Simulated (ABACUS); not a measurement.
# A series of single points on GaAs

System: GaAs (F-43m, 2 atoms in the cell).
Method: Kohn-Sham DFT of a periodic cell, PBEsol, PseudoDojo NC SR 0.4.1 PBEsol standard, no spin polarisation (ABACUS 3.10.1).

The 7 runs differ only in the geometry, by an even scaling of the cell at fixed fractional positions. The structure derives from an entry of the Crystallography Open Database.

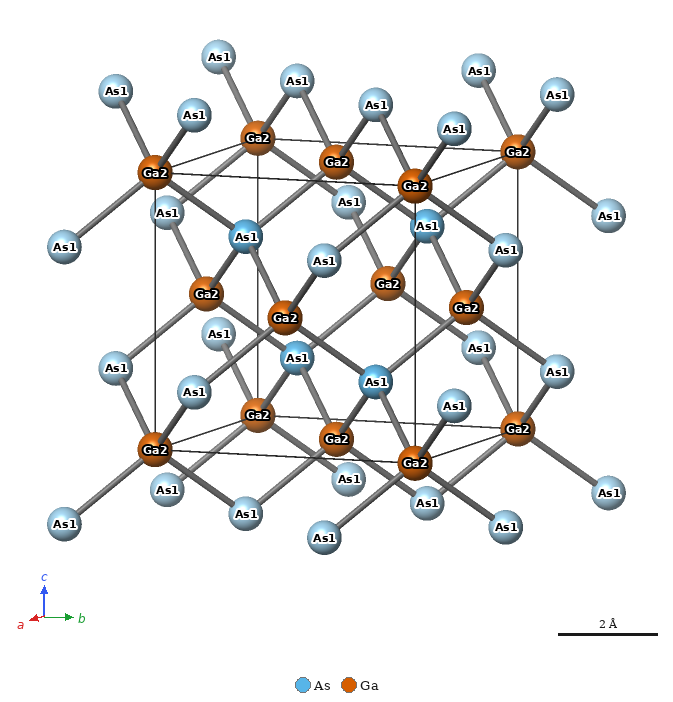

Figure 1. The structure of run 4 (ball-and-stick view of the cell 4 times as large as that of the calculation, set on its symmetry axes, seen slightly off an axis; neighbours outside the cell are drawn fainter; atoms are numbered from 1 in the order of the input).

### Input file of run 4
```
INPUT_PARAMETERS
suffix              GaAs
calculation         scf
basis_type          pw
pseudo_dir          ./
symmetry            1
dft_functional      pbesol
ecutwfc             84
pseudo_rcut         7
nspin               1
nbands              18
ks_solver           dav
smearing_method     fd
smearing_sigma      0.00367493
scf_thr             1e-08
scf_nmax            100
mixing_type         broyden
mixing_beta         0.7
cal_force           1
cal_stress          1
kpar                4
```

### File STRU of run 4
```
ATOMIC_SPECIES
As 74.9216 As.upf
Ga 69.7230 Ga.upf

LATTICE_CONSTANT
1.8897261246

LATTICE_VECTORS
0.0000000000 2.8268500000 2.8268500000
2.8268500000 0.0000000000 2.8268500000
2.8268500000 2.8268500000 0.0000000000

ATOMIC_POSITIONS
Direct

As
0.0
1
0.7500000000 0.7500000000 0.7500000000 1 1 1

Ga
0.0
1
0.0000000000 0.0000000000 0.0000000000 1 1 1
```

### File KPT of run 4
```
K_POINTS
0
Gamma
8 8 8 0 0 0
```

Command:
```bash
OMP_NUM_THREADS=1 mpirun -np 4 abacus > log
```

Lattice vectors (Å) and fractional positions of run 4:
```
   0.000000    2.826850    2.826850
   2.826850    0.000000    2.826850
   2.826850    2.826850    0.000000
As  0.750000  0.750000  0.750000
Ga  0.000000  0.000000  0.000000
```

Run 2 differs from it as follows:
```diff
-0.0000000000 2.8268500000 2.8268500000
-2.8268500000 0.0000000000 2.8268500000
-2.8268500000 2.8268500000 0.0000000000
+0.0000000000 2.7886446409 2.7886446409
+2.7886446409 0.0000000000 2.7886446409
+2.7886446409 2.7886446409 0.0000000000
```

### Results, with one run withheld

| run | volume per atom (Å³) | free energy per atom, from the lowest run given (meV) | pressure (GPa) | gap on the mesh (eV) |
| --- | --- | --- | --- | --- |
| 1 | 21.234 | 22.37 | 5.29 | 0.91 |
| 2 | 21.686 | ? | ? | ? |
| 3 | 22.138 | 2.82 | 1.75 | 0.59 |
| 4 | 22.590 | 0.00 | 0.25 | 0.44 |
| 5 | 23.041 | 1.16 | −1.08 | 0.30 |
| 6 | 23.493 | 5.84 | −2.25 | 0.15 |
| 7 | 23.945 | 13.62 | −3.28 | 0.00 |

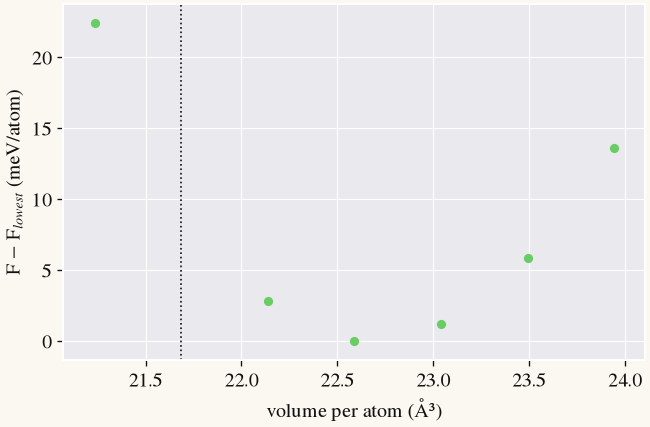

Figure 2. Free energy per atom of the runs given; the dotted line marks run 2.

Estimate the energy of run 2 from the others.

A cubic polynomial in V^(−2/3) (the Birch–Murnaghan form), fitted to the 6 runs given, misses them by at most 0.01 meV per atom. With x = V^(−2/3) − 0.12469 Å⁻², it reads F = −0.048373 − 185.27 x + 7.0194e+05 x² + 2.7231e+06 x³ (meV per atom). At run 2 it gives 10.08 meV per atom, and the run itself gives 10.10. The slope of the fit gives a pressure −dF/dV of 3.43 GPa there, and the run prints 3.42 GPa. The fit has its minimum at 22.676 Å³ per atom, where V d²F/dV² gives 68.8 GPa: the bulk modulus at this level, since symmetry fixes the shape and the positions. The gap on the mesh goes, without turning, from 0.91 eV in run 1 to 0.00 eV in run 7; run 2 has 0.75 eV. These are gaps of this functional on this mesh, which can miss the band edges; they aren't the measured gap.

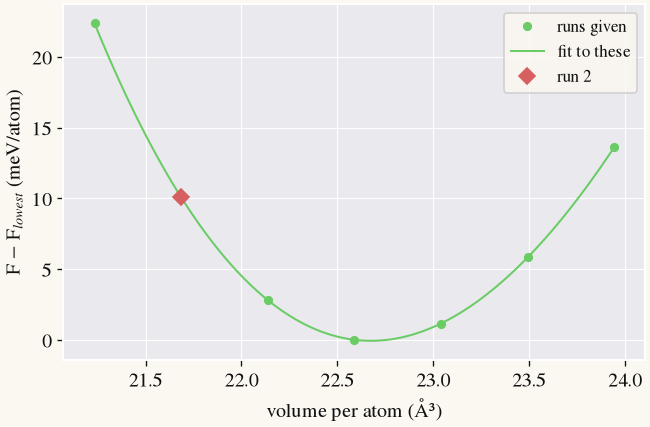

Figure 3. The fit and the withheld run.

### Some lines of the output (run 2)
```
[...]
                          Volume (Bohr^3) = 292.689
                             Volume (A^3) = 43.372
 E_Fermi        0.6877080723         9.3567483442
 E_Fermi        0.7059881671         9.6054617925
 E_Fermi        0.7072716326         9.6229242365
 E_Fermi        0.7098776809         9.6583813426
 E_Fermi        0.7099651919         9.6595719915
 E_Fermi        0.7101070933         9.6615026589
 E_KS(sigma->0) -364.6131944223      -4960.8170101252
 E_Fermi        0.7101003187         9.6614104861
 final etot is -4960.8170118 eV
 EFERMI = 9.6614104861 eV
 TOTAL-PRESSURE: 34.210953 KBAR
 !FINAL_ETOT_IS -4960.8170118036296117 eV
```

Cost: 7 timed runs behind this (PBEsol equation of state; inputs of 2 atoms) needed 12 to 15 s of wall time each (median 14 s), on 4 MPI ranks of Intel Xeon Platinum 8259CL (Skylake/Cascade Lake). The hosts were shared with other jobs.
